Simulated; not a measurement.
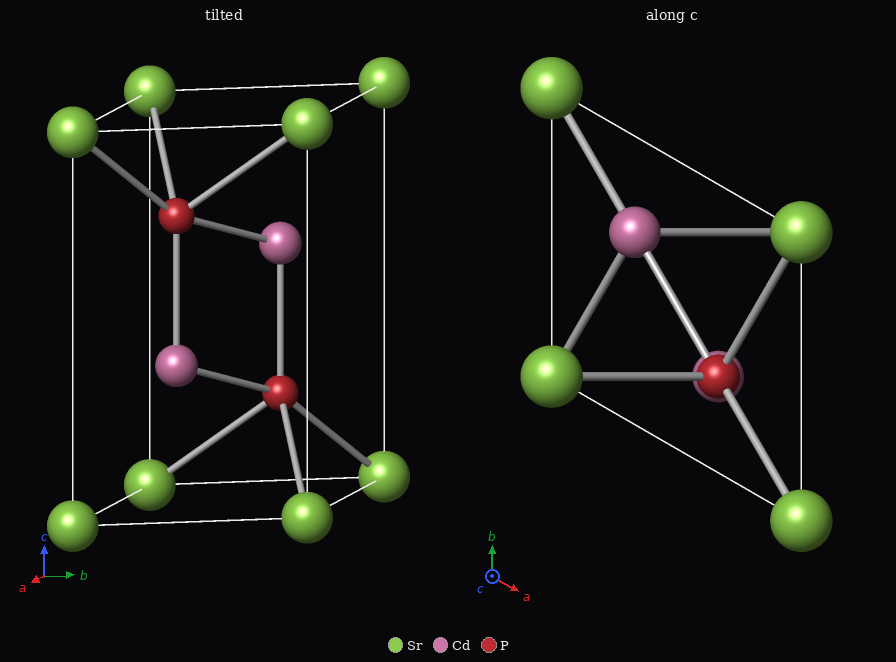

Structure drawing (ball-and-stick), viewed slightly off an axis and along the c axis. The outline marks the conventional unit cell.

SrCd$_{2}$P$_{2}$, CaAl₂Si₂ type, space group P-3m1 (No. 164), a = 4.356 Å, b = 4.356 Å, c = 7.300 Å, α = 90.00°, β = 90.00°, γ = 120.00°. The model was built from a structure listed in the Materials Project. Earlier steps of the study, as a rule a relaxation of our own, may have changed the cell and positions, so they can lie some per cent off the listed ones. It was run through an electronic-structure code as a DFT input.

This one geometry was computed with an electronic-structure code (DFT, plane waves, PAW) at six levels of theory: r2SCANh, PBE, PBE0, HSE06, dielectric-dependent PBE0 (fraction 1/eps_inf of PBE) and r2SCAN. It was relaxed beforehand with r2SCAN.

How does the band gap change with the level of theory?

Answer. PBE: a gap of 0.76 eV, direct; dielectric-dependent PBE0 (fraction 1/eps_inf of PBE): a gap of 1.20 eV, direct; r2SCAN: a gap of 1.22 eV, direct; HSE06: a gap of 1.48 eV, direct; r2SCANh: a gap of 1.68 eV, direct; PBE0: a gap of 2.09 eV, direct.

Collect the results in a table.

Answer.
| level | cutoff (eV) | k-mesh of the run's cell | gap (eV) | pressure (GPa) |
| --- | --- | --- | --- | --- |
| r2SCANh | 500 | 6×6×2 | 1.68 | -0.2 |
| PBE | 420 | 12×12×4 | 0.76 | 0.9 |
| PBE0 | 420 | 6×6×2 | 2.09 | -0.2 |
| HSE06 | 420 | 6×6×2 | 1.48 | 0.0 |
| dielectric-dependent PBE0 (fraction 1/eps_inf of PBE) | 420 | 6×6×2 | 1.20 | 0.5 |
| r2SCAN | 500 | 12×12×4 | 1.22 | 0.0 |

Gaps are taken on the k-mesh, the band path or extra points of each run.

Time and hardware: 6 timed runs behind this (inputs of 5 atoms) took 8.2 s to 4 min of wall time each (median 59 s), on 4 threads of Arm Neoverse V2. For example: PBE band structure, 8.2 s; r2SCAN single point, 13 s; PBE0 single point, 59 s; HSE06 single point, 60 s; r2SCANh single point, 78 s. Each time covers all that its run computed. The hosts were shared, so the times are rough. The program was a development build.
